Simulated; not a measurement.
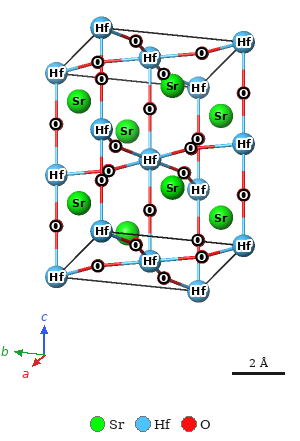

Lattice vibrations of crystalline SrHfO$_{3}$, at the zone centre. Style: ball-and-stick. Shown: the conventional cell (2 times the calculation's cell), from a free direction. Lengths and directions refer to the drawn axes. Only the shorter bonds are drawn.

The calculation used an electronic-structure code, DFT PBE, scalar-relativistic, plane waves, PAW. (plane-wave cutoff 420 eV; k-point mesh 6 × 6 × 6; occupations gaussian; smearing width 0.05 eV; no spin polarisation)

Frequencies are those without the non-analytic (LO–TO) term.

Question: List the optical modes.

Answer: The calculation's cell holds 10 atoms, so there are 27 optical modes, in 19 levels. The optical modes span 3E_g + 5E_u + 2B₂g + 3A₂u + A₁u + A₁g + B₁u + B₁g + 2A₂g. One level is unstable (imaginary frequency).

| level | symmetry | frequency (cm⁻¹) | activity |
| --- | --- | --- | --- |
| 1 | E_g | 81i | Raman-active |
| 2 | E_u | 93 | infrared-active |
| 3 | E_g | 122 | Raman-active |
| 4 | B₂g | 129 | Raman-active |
| 5 | A₂u | 134 | infrared-active |
| 6 | E_u | 173 | infrared-active |
| 7 | E_u | 203 | infrared-active |
| 8 | A₂u | 209 | infrared-active |
| 9 | A₁u | 221 | silent |
| 10 | A₁g | 243 | Raman-active |
| 11 | B₁u | 245 | silent |
| 12 | E_u | 247 | infrared-active |
| 13 | E_g | 379 | Raman-active |
| 14 | B₂g | 402 | Raman-active |
| 15 | E_u | 507 | infrared-active |
| 16 | A₂u | 537 | infrared-active |
| 17 | B₁g | 563 | Raman-active |
| 18 | A₂g | 572 | silent |
| 19 | A₂g | 794 | silent |

The modes drawn as arrows (one member of each degenerate set), 6 of the levels:

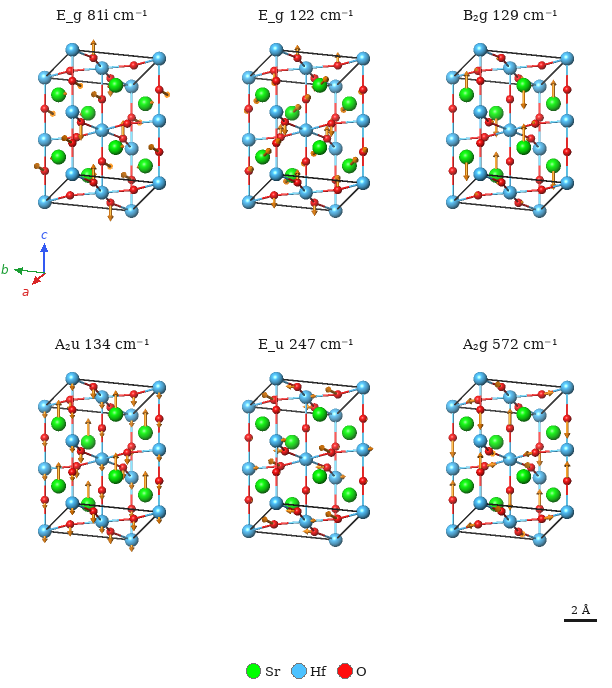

Time and hardware: the PBE phonon run behind this took 4.6 min of wall time on 2 threads of Arm Neoverse V1, with a peak memory of 0.99 GiB. The command was `dft run input.yaml --threads 2 --pin off --max-ram 5120MiB --backend cpu --events-out ev --progress --plain --runs-dir out`. The host was shared, so the time is rough. The program was a development build.
